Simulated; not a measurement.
## Geometry relaxation, with input and output: Al15GaAs16 (part 2 of 3)

Continued. System: Al15GaAs16 (defect cell, 32 atoms in the cell). Method: DFT PBE, scalar-relativistic, plane waves, PAW, no spin polarisation; cutoff 420 eV, 2×2×2 k-mesh, Gaussian smearing of 0.01 eV. The structure derives from a Materials Project entry. It belongs to a series of runs on one base structure; here: Ga on a Al site (a), charge +0, atoms relaxed at the host's cell.

### Output, continued
```
  k-point 2: bands = ["-28.3828", "-28.3822", "-28.3822", "-28.3821", "-28.3720", "-28.3720", "-28.3719", "-28.3718", "-28.3718", "-28.3714", "-28.3713", "-28.3713", "-28.3537", "-28.3537", "-28.3536", "-28.3536", "-28.3535", "-28.3535", "-28.3534", "-28.3534", "-28.3089", "-28.3087", "-28.3085", "-28.3085", "-28.3085", "-28.3084", "-28.3084", "-28.3083", "-28.3082", "-28.3081", "-28.3081", "-28.3080", "-28.3080", "-28.3080", "-28.3079", "-28.3079", "-28.3079", "-28.3078", "-28.3078", "-28.3078",
      "-28.3077", "-28.3077", "-28.3077", "-28.3077", "-28.3076", "-28.3076", "-28.3075", "-28.3074", "-28.3074", "-28.3073", "-28.3072", "-28.3072", "-28.3072", "-28.3071", "-28.3070", "-28.3070", "-28.2993", "-28.2993", "-28.2993", "-28.2992", "-28.2992", "-28.2991", "-28.2991", "-28.2991", "-28.2990", "-28.2990", "-28.2990", "-28.2989", "-28.2989", "-28.2989", "-28.2989", "-28.2988", "-28.2988", "-28.2988", "-28.2987", "-28.2987", "-28.2987", "-28.2985", "-28.2985", "-28.2985",
      "-8.2698", "-8.2698", "-8.2697", "-8.2009", "-8.2008", "-5.4338", "-4.7754", "-4.7246", "-4.7182", "-4.7182", "-4.3417", "-4.3000", "-4.2987", "-4.2986", "-4.1531", "-3.9201", "-3.9096", "-3.9091", "-3.9091", "-3.7319", "-3.7318", "0.4723", "0.9047", "0.9563", "1.0321", "1.0342", "1.0343", "1.1094", "1.1805", "1.1826", "1.1827", "1.4018", "2.2630", "2.3571", "2.3748", "2.3749", "2.8570", "2.8570", "2.8619", "2.8634",
      "3.4776", "3.4909", "3.6330", "3.6330", "4.1676", "4.1826", "4.1828", "4.1925", "4.2031", "4.2034", "4.2545", "4.2598", "4.2599", "4.2628", "4.2799", "4.2936", "4.2938", "4.2964", "4.6670", "5.1255", "5.1255", "5.1290", "5.1535", "5.2255", "5.2447", "5.2483", "5.2484", "5.6078", "5.6079", "7.8774", "8.5792", "8.6158", "8.6160", "8.8222", "8.9780", "8.9780", "8.9955", "9.2378", "9.3975", "9.4580",
      "9.5784", "9.6277", "9.6444", "9.6449", "9.6762", "9.6897", "9.7381", "9.7504", "9.7506", "10.0939", "10.1688", "10.1689", "10.1834", "10.6578", "10.6676", "10.6677", "10.7164", "11.0800", "11.0801", "11.1615", "11.1726"]
  k-point 3: bands = ["-28.3828", "-28.3822", "-28.3822", "-28.3821", "-28.3720", "-28.3720", "-28.3719", "-28.3718", "-28.3718", "-28.3714", "-28.3713", "-28.3713", "-28.3537", "-28.3537", "-28.3536", "-28.3536", "-28.3535", "-28.3535", "-28.3534", "-28.3534", "-28.3089", "-28.3087", "-28.3085", "-28.3085", "-28.3085", "-28.3084", "-28.3084", "-28.3083", "-28.3082", "-28.3082", "-28.3081", "-28.3080", "-28.3080", "-28.3080", "-28.3079", "-28.3079", "-28.3079", "-28.3078", "-28.3078", "-28.3078",
      "-28.3077", "-28.3077", "-28.3077", "-28.3077", "-28.3076", "-28.3076", "-28.3075", "-28.3074", "-28.3074", "-28.3073", "-28.3072", "-28.3072", "-28.3072", "-28.3071", "-28.3070", "-28.3070", "-28.2994", "-28.2993", "-28.2993", "-28.2992", "-28.2992", "-28.2991", "-28.2991", "-28.2991", "-28.2990", "-28.2990", "-28.2990", "-28.2989", "-28.2989", "-28.2989", "-28.2989", "-28.2988", "-28.2988", "-28.2987", "-28.2987", "-28.2987", "-28.2987", "-28.2985", "-28.2985", "-28.2985",
      "-8.2698", "-8.2698", "-8.2697", "-8.2009", "-8.2008", "-5.4338", "-4.7753", "-4.7247", "-4.7183", "-4.7182", "-4.3416", "-4.3001", "-4.2987", "-4.2986", "-4.1531", "-3.9202", "-3.9095", "-3.9092", "-3.9091", "-3.7319", "-3.7318", "0.4722", "0.9048", "0.9561", "1.0321", "1.0342", "1.0343", "1.1097", "1.1805", "1.1826", "1.1826", "1.4017", "2.2629", "2.3571", "2.3749", "2.3749", "2.8569", "2.8570", "2.8619", "2.8633",
      "3.4776", "3.4910", "3.6330", "3.6330", "4.1677", "4.1828", "4.1828", "4.1924", "4.2032", "4.2032", "4.2544", "4.2598", "4.2599", "4.2628", "4.2799", "4.2937", "4.2937", "4.2965", "4.6671", "5.1255", "5.1255", "5.1291", "5.1535", "5.2256", "5.2448", "5.2482", "5.2483", "5.6078", "5.6079", "7.8774", "8.5792", "8.6158", "8.6159", "8.8222", "8.9780", "8.9780", "8.9956", "9.2376", "9.3978", "9.4579",
      "9.5783", "9.6279", "9.6445", "9.6447", "9.6761", "9.6896", "9.7382", "9.7505", "9.7506", "10.0938", "10.1688", "10.1689", "10.1834", "10.6577", "10.6676", "10.6677", "10.7165", "11.0800", "11.0800", "11.1614", "11.1727"]
--- Relaxed structure (4 steps of the walk, 4 accepted, 0 SCFs on fresh bases) ---
  F+E_penalty+E_count = -89559.07115434 eV   max|allowed force component| = 2.328e-3 eV/Å
  atoms:
    - { symbol: Ga, position: [0.7498654438830872, 0.5004417982546431, 0.7502061817828762] }
    - { symbol: Al, position: [2.9462191582199307e-5, 0.5005887782017807, 0.5003081224611723] }
    - { symbol: Al, position: [0.7499396952608932, 0.75075259392935, 0.5002436878852177] }
    - { symbol: Al, position: [0.2498657495584453, 0.5005689044695052, 0.2502012401676585] }
    - { symbol: Al, position: [-0.0001129166696024475, 0.7504878164494702, 0.25024725334339776] }
    - { symbol: Al, position: [0.7498799173652928, 0.0005553492695193618, 0.2501511445815543] }
    - { symbol: Al, position: [0.500036962269604, 0.5005667338173361, 0.00043887160230124444] }
    - { symbol: Al, position: [0.25008030122839, 0.7504743805434074, 6.721699285749949e-5] }
    - { symbol: Al, position: [-0.00012588911823502026, 0.0006681241558656478, 0.00017458889399432327] }
    - { symbol: Al, position: [0.7499320841226009, 0.2506194477129814, 0.0003836621135590579] }
    - { symbol: Al, position: [0.5000592903816926, 0.7506326662084664, 0.7501489207187655] }
    - { symbol: Al, position: [0.24988257963048674, 0.0004901818831625493, 0.7501654540535005] }
    - { symbol: Al, position: [0.00018349845640106, 0.2506279339871675, 0.75017605620211] }
    - { symbol: Al, position: [0.4997150430027911, 0.0004168310091450911, 0.5000220346154033] }
    - { symbol: Al, position: [0.24974849085770437, 0.25031076712637973, 0.4999126538741738] }
    - { symbol: Al, position: [0.4997728586234409, 0.2503828371057662, 0.2500623935338225] }
    - { symbol: As, position: [0.0007930345010306872, 0.7513554709109715, 0.0009766607039115027] }
    - { symbol: As, position: [0.25000186610575514, 0.7505187234982109, 0.7501546909917979] }
    - { symbol: As, position: [-8.001024597747985e-5, 0.0005540257223252132, 0.7502143003369791] }
    - { symbol: As, position: [0.49992751250904516, 0.7505333345880187, 0.5001543931787826] }
    - { symbol: As, position: [0.24989316023398883, 0.0005313686766033332, 0.5001897212764564] }
    - { symbol: As, position: [-9.020980782177557e-5, 0.2505611376984066, 0.5001455971068061] }
    - { symbol: As, position: [0.7499888693726261, 0.7506137714299672, 0.25021810906902014] }
    - { symbol: As, position: [0.4998918391472802, 0.0005428257943089071, 0.2501835650056288] }
    - { symbol: As, position: [0.2499439173164593, 0.25058349917374867, 0.25015844743840726] }
    - { symbol: As, position: [-0.00010991224498446694, 0.5005693388203762, 0.25024044549782515] }
    - { symbol: As, position: [0.7499167163485729, 0.0005365977086759233, 0.00016492942299223268] }
    - { symbol: As, position: [0.49989737162566883, 0.250495529073074, 0.00014708288724603336] }
    - { symbol: As, position: [0.24996663707962477, 0.50056635770629, 0.00022541110604387682] }
    - { symbol: As, position: [0.7499622003050089, 0.24963757020195895, 0.7501926947520139] }
    - { symbol: As, position: [0.49901762516936315, 0.5004378973112709, 0.7501777636084344] }
    - { symbol: As, position: [0.7498584720397872, 0.5005625056618488, 0.4993764355952921] }
```

### Trajectory as extended XYZ (Å, eV, eV/Å), 3 of the 4 frames kept, from step=1 to step=4
```
32
Lattice="-5.7279 -5.7279 5.7279 5.7279 5.7279 5.7279 -5.7279 5.7279 -5.7279" Properties=species:S:1:pos:R:3:forces:R:3 step=1 energy=-89558.95832
Ga   -5.6794    2.9097    2.8185   -0.2187  -0.2482   0.5352
Al    0.0000    5.7279    0.0000   -0.1931  -0.1653   0.1679
Al   -2.8640    2.8640    5.7279   -0.0453  -0.0821  -0.0192
Al    0.0000    2.8640    2.8640    0.0009   0.0025  -0.0023
Al    2.8640    5.7279    2.8640   -0.0129   0.0545  -0.0472
Al   -5.7279   -2.8640    2.8640   -0.0019  -0.0136  -0.0017
Al    0.0000    0.0000    5.7279   -0.0094   0.0574   0.0413
Al    2.8640    2.8640    5.7279    0.0503   0.0441  -0.0548
Al    0.0000    0.0000    0.0000   -0.0110   0.0056  -0.0258
Al   -2.8640   -2.8640    5.7279    0.0054   0.0029  -0.0064
Al   -2.8640    5.7279    2.8640    0.4497   0.4718   0.4841
Al   -5.7279    2.8640   -2.8640   -0.0056  -0.0025   0.0158
Al   -2.8640    5.7279   -2.8640    0.1073   0.1098  -0.0439
Al   -5.7279    0.0000    0.0000    0.0007   0.0300   0.0165
Al   -2.8640    2.8640    0.0000   -0.1146   0.1942   0.1836
Al   -2.8640    0.0000    2.8640   -0.0528   0.0441   0.0636
As    4.2900    4.3147    4.2889    0.0884  -0.1912   0.0509
As   -1.4320    7.1599    1.4320    0.0032   0.0063  -0.0019
As   -4.2959    4.2959   -4.2959    0.0168   0.0288  -0.0228
As   -1.4320    4.2959    4.2959   -0.0161  -0.0052   0.0027
As   -4.2959    1.4320   -1.4320   -0.0283   0.0395   0.0287
As   -1.4320    4.2959   -1.4320   -0.0211  -0.0024   0.0045
As   -1.4320    1.4320    7.1599   -0.0108   0.0227  -0.0109
As   -4.2959   -1.4320    1.4320    0.0069  -0.0050   0.0006
As   -1.4320    1.4320    1.4320   -0.0307   0.0239   0.0290
As    1.4320    4.2959    1.4320   -0.0066   0.0021   0.0151
As   -4.2959   -4.2959    4.2959    0.0280   0.0288   0.0484
As   -1.4320   -1.4320    4.2959    0.0478  -0.0220   0.0224
As    1.4320    1.4320    4.2959    0.0096  -0.0134  -0.0007
As   -7.1346    1.4597    1.4310   -0.1476  -0.1739  -0.0130
As   -4.2638    4.3851    1.5020   -0.1510  -0.6663  -1.0533
As   -4.3167    1.3967    4.3303    0.2626   0.4223  -0.4063
32
Lattice="-5.7279 -5.7279 5.7279 5.7279 5.7279 5.7279 -5.7279 5.7279 -5.7279" Properties=species:S:1:pos:R:3:forces:R:3 step=3 energy=-89559.07115
Ga   -5.7258    2.8684    2.8645    0.0004   0.0004   0.0021
Al    0.0014    5.7329    0.0018   -0.0008  -0.0023   0.0008
Al   -2.8607    2.8700    5.7305   -0.0008  -0.0003  -0.0005
Al    0.0029    2.8691    2.8653   -0.0004  -0.0013   0.0009
Al    2.8660    5.7328    2.8647    0.0001   0.0006  -0.0005
Al   -5.7249   -2.8592    2.8656   -0.0013   0.0005   0.0001
Al    0.0005    0.0055    5.7289    0.0008  -0.0008   0.0001
Al    2.8658    2.8666    5.7307    0.0000   0.0015  -0.0018
Al    0.0035    0.0055    0.0021    0.0003  -0.0023   0.0001
Al   -2.8622   -2.8578    5.7289    0.0004  -0.0012   0.0005
Al   -2.8615    5.7321    2.8671    0.0013   0.0016  -0.0006
Al   -5.7254    2.8684   -2.8628   -0.0005   0.0003  -0.0002
Al   -2.8624    5.7315   -2.8603    0.0010   0.0014  -0.0017
Al   -5.7240    0.0041    0.0006   -0.0005  -0.0001   0.0016
Al   -2.8602    2.8667    0.0008   -0.0016   0.0018   0.0008
Al   -2.8608    0.0039    2.8645    0.0003   0.0002  -0.0006
As    4.2936    4.3048    4.3026    0.0008   0.0008  -0.0004
As   -1.4299    7.1637    1.4341    0.0010   0.0010   0.0009
As   -4.2935    4.3008   -4.2944   -0.0007  -0.0007   0.0011
As   -1.4294    4.3003    4.2977    0.0011   0.0009  -0.0005
As   -4.2934    1.4367   -1.4306    0.0008  -0.0011  -0.0001
As   -1.4291    4.3005   -1.4301    0.0002  -0.0009  -0.0005
As   -1.4296    1.4368    7.1621    0.0005  -0.0007  -0.0012
As   -4.2933   -1.4272    1.4334   -0.0005  -0.0007  -0.0002
As   -1.4292    1.4365    1.4341    0.0002  -0.0003  -0.0015
As    1.4345    4.3012    1.4332   -0.0005  -0.0007  -0.0004
As   -4.2933   -4.2914    4.2976   -0.0003   0.0011  -0.0006
As   -1.4294   -1.4277    4.2973   -0.0006   0.0015  -0.0001
As    1.4341    1.4367    4.2977   -0.0001   0.0000  -0.0003
As   -7.1629    1.4312    1.4286    0.0005   0.0002   0.0007
As   -4.2888    4.3051    1.4278    0.0000   0.0003   0.0012
As   -4.2883    1.4324    4.3019   -0.0011  -0.0006   0.0007
32
Lattice="-5.7279 -5.7279 5.7279 5.7279 5.7279 5.7279 -5.7279 5.7279 -5.7279" Properties=species:S:1:pos:R:3:forces:R:3 step=4 energy=-89559.07115
Ga   -5.7258    2.8684    2.8645    0.0004   0.0003   0.0022
Al    0.0014    5.7329    0.0018   -0.0009  -0.0023   0.0008
Al   -2.8607    2.8700    5.7305   -0.0008  -0.0003  -0.0005
Al    0.0029    2.8691    2.8653   -0.0003  -0.0013   0.0008
Al    2.8660    5.7328    2.8647    0.0001   0.0006  -0.0006
Al   -5.7249   -2.8592    2.8656   -0.0013   0.0005   0.0001
Al    0.0005    0.0055    5.7289    0.0008  -0.0008   0.0001
Al    2.8658    2.8666    5.7307    0.0000   0.0015  -0.0018
Al    0.0035    0.0055    0.0021    0.0003  -0.0023   0.0002
Al   -2.8622   -2.8578    5.7289    0.0004  -0.0012   0.0004
Al   -2.8615    5.7321    2.8671    0.0014   0.0017  -0.0005
Al   -5.7254    2.8684   -2.8628   -0.0005   0.0003  -0.0002
Al   -2.8624    5.7315   -2.8603    0.0010   0.0014  -0.0017
Al   -5.7240    0.0041    0.0006   -0.0005  -0.0001   0.0016
Al   -2.8602    2.8667    0.0008   -0.0016   0.0018   0.0008
Al   -2.8608    0.0039    2.8645    0.0003   0.0002  -0.0007
As    4.2936    4.3048    4.3026    0.0008   0.0008  -0.0004
As   -1.4299    7.1637    1.4341    0.0010   0.0010   0.0009
As   -4.2935    4.3008   -4.2944   -0.0007  -0.0007   0.0011
As   -1.4294    4.3003    4.2977    0.0011   0.0009  -0.0005
As   -4.2934    1.4367   -1.4306    0.0008  -0.0011  -0.0001
As   -1.4291    4.3005   -1.4301    0.0002  -0.0008  -0.0005
As   -1.4296    1.4368    7.1621    0.0005  -0.0007  -0.0012
As   -4.2933   -1.4272    1.4334   -0.0005  -0.0007  -0.0002
As   -1.4292    1.4365    1.4341    0.0002  -0.0003  -0.0015
As    1.4345    4.3012    1.4332   -0.0005  -0.0007  -0.0004
As   -4.2933   -4.2914    4.2976   -0.0003   0.0011  -0.0005
As   -1.4294   -1.4277    4.2973   -0.0006   0.0015  -0.0001
As    1.4341    1.4367    4.2977   -0.0002   0.0000  -0.0003
As   -7.1629    1.4312    1.4286    0.0005   0.0001   0.0007
As   -4.2888    4.3051    1.4278   -0.0001   0.0003   0.0012
As   -4.2883    1.4324    4.3019   -0.0011  -0.0006   0.0007
```

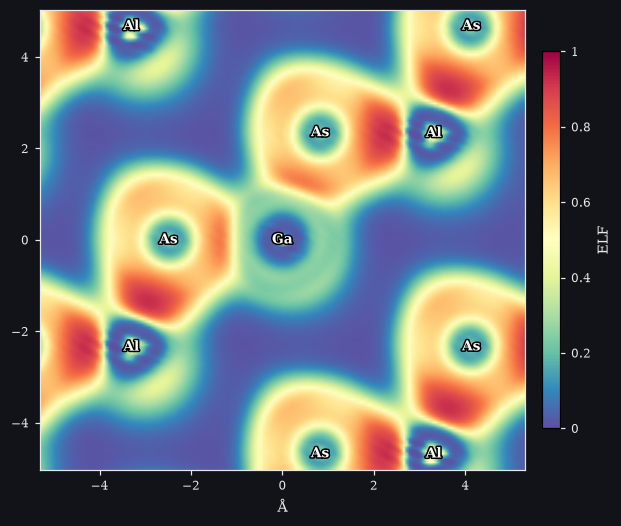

**Figure 1.** Electron localisation function on the (101̄) plane of the calculation cell. Al–As (2.48 Å): the ELF peaks at about 0.90 between the atoms (a shared electron pair). Ga–As (2.49 Å): the ELF peaks at about 0.80 between the atoms, which marks a covalent bond. The strong features right at Ga lie inside the PAW spheres (semicore, d or f shells) and say nothing about bonding. The fields are those of the smooth PAW valence density.

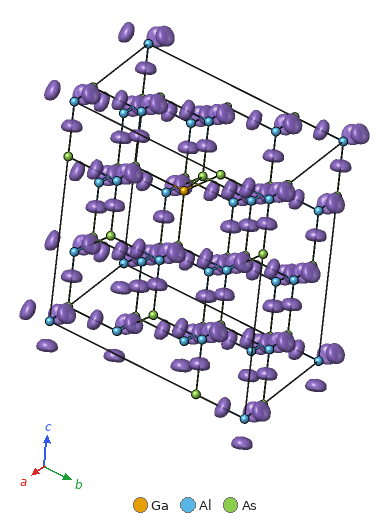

**Figure 2.** Isosurface of the ELF at 0.85 (purple), seen slightly off an axis. Core shells and regions of very low density are left out. Sticks mark near contacts. The outline is the calculation cell. The ELF exceeds this value in 60 regions between bonded Al–As atoms (shared pairs), counted in one cell of 32 atoms.  Values along some short contacts: Al–As (2.48 Å): the ELF peaks at about 0.95 between the atoms (a covalent bond).

This output came from the following input.

### Input file
```yaml
crystal:
  lattice:
    - [-5.727912321, -5.727912321, 5.727912321]
    - [5.727912321, 5.727912321, 5.727912321]
    - [-5.727912321, 5.727912321, -5.727912321]
  atoms:
    - { symbol: Ga, position: [0.7417961145, 0.5000208539, 0.749755514] }
    - { symbol: Al, position: [0.0, 0.5, 0.5] }
    - { symbol: Al, position: [0.75, 0.75, 0.5] }
    - { symbol: Al, position: [0.25, 0.5, 0.25] }
    - { symbol: Al, position: [0.0, 0.75, 0.25] }
    - { symbol: Al, position: [0.75, 0.0, 0.25] }
    - { symbol: Al, position: [0.5, 0.5, 0.0] }
    - { symbol: Al, position: [0.25, 0.75, 0.0] }
    - { symbol: Al, position: [0.0, 0.0, 0.0] }
    - { symbol: Al, position: [0.75, 0.25, 0.0] }
    - { symbol: Al, position: [0.5, 0.75, 0.75] }
    - { symbol: Al, position: [0.25, 0.0, 0.75] }
    - { symbol: Al, position: [0.0, 0.25, 0.75] }
    - { symbol: Al, position: [0.5, 0.0, 0.5] }
    - { symbol: Al, position: [0.25, 0.25, 0.5] }
    - { symbol: Al, position: [0.5, 0.25, 0.25] }
    - { symbol: As, position: [-8.91508e-05, 0.7510243234, 0.0021565938] }
    - { symbol: As, position: [0.25, 0.75, 0.75] }
    - { symbol: As, position: [0.0, 0.0, 0.75] }
    - { symbol: As, position: [0.5, 0.75, 0.5] }
    - { symbol: As, position: [0.25, 0.0, 0.5] }
    - { symbol: As, position: [0.0, 0.25, 0.5] }
    - { symbol: As, position: [0.75, 0.75, 0.25] }
    - { symbol: As, position: [0.5, 0.0, 0.25] }
    - { symbol: As, position: [0.25, 0.25, 0.25] }
    - { symbol: As, position: [0.0, 0.5, 0.25] }
    - { symbol: As, position: [0.75, 0.0, 0.0] }
    - { symbol: As, position: [0.5, 0.25, 0.0] }
    - { symbol: As, position: [0.25, 0.5, 0.0] }
    - { symbol: As, position: [0.7477020026, 0.2523297306, 0.7502073203] }
    - { symbol: As, position: [0.5033078733, 0.5138921708, 0.7549797447] }
    - { symbol: As, position: [0.7548148209, 0.4999180194, 0.498730558] }
  host:
    lattice:
      - [0.0, 2.8639561605, 2.8639561605]
      - [2.8639561605, 0.0, 2.8639561605]
      - [2.8639561605, 2.8639561605, 0.0]
    atoms:
      - { symbol: Al, position: [0.0, 0.0, 0.0] }
      - { symbol: As, position: [0.75, 0.75, 0.75] }
basis:
  ecutwfc: 420
  xc_grid: 2
kpoints:
  mp_grid: { grid: [2, 2, 2], shift: [0.5, 0.5, 0.5] }
hamiltonian:
  xc: pbe
scf:
  occupations: { method: gaussian, width: 0.01 }
output:
  forces: true
  stress: false
  eigenvalues: true
  charged_corrections:
    defect_position: [0.75, 0.5, 0.75]
    epsilon: [[11.5641, 0.0, 0.0], [0.0, 11.5641, 0.0], [0.0, 0.0, 11.5641]]
  write_density: true
  write_potential: true
  elf: true
  volumetric_format: npy
relax:
  adjacent_minimum: "off"
  f_tol: 0.025
  max_steps: 45
```

Launched with:
```bash
dft run input.yaml --threads 4 --pin off --max-ram 10240MiB --backend cpu --events-out ev --progress --plain --runs-dir out
```

The PBE relaxation behind this (32 atoms in its input) took 78 s of wall time on 4 threads of Intel Xeon Platinum 8259CL (Skylake/Cascade Lake), with a peak memory of 2.7 GiB. The machine was shared with other jobs. The program was a development build.
